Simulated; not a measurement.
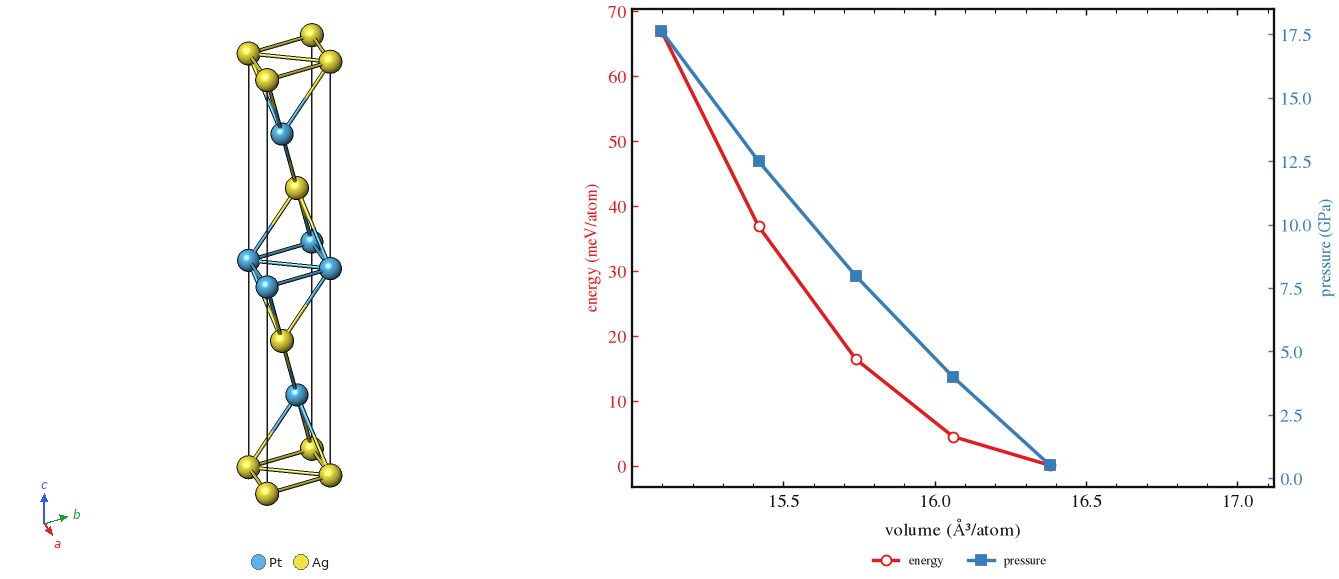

The picture above shows the energy and pressure against volume for AgPt, space group R-3m (No. 166). The conventional cell is drawn beside the plot.

The given structure:
```
Pt Ag
1.0
     1.39767    0.80695    4.74650
    -1.39767    0.80695    4.74650
     0.00000   -1.61389    4.74650
Pt Ag
1 1
Direct
  0.50000 0.50000 0.50000
  0.00000 0.00000 0.00000
```

Method: plane-wave DFT, no spin polarisation; energies at scaled volumes of the given cell, shape and fractions fixed, counted from the fit's minimum, third-order Birch-Murnaghan fit. Level: PBE.

```json
{"setting": "k mesh", "value": "11×11×11"}
{"setting": "occupations", "value": "Fermi–Dirac"}
{"setting": "smearing width", "value": "0.05 eV"}
{"setting": "potentials", "value": "built-in PAW"}
{"setting": "wave cutoff", "value": "420 eV"}
{"setting": "density cutoff", "value": "1680 eV"}
```

The points at volume 16.70 Å³/atom and 17.02 Å³/atom are left out of the plot. What values does the calculation give there?

| volume (Å³/atom) | energy (meV/atom) | pressure (GPa) |
| --- | --- | --- |
| 16.70 | 2.21 | −2.56 |
| 17.02 | 10.09 | −5.25 |

Keep in mind: spin-orbit coupling left out, heavy elements; the atomic fractions, and in a volume scan the shape, are frozen while scaling, which makes layered, chain and framework solids too stiff.

Run time: the PBE equation of state behind this (2 atoms in its input) took 14 s on 2 threads of AMD EPYC 7B13 (Zen 3). The host was shared, and the program was a development build.
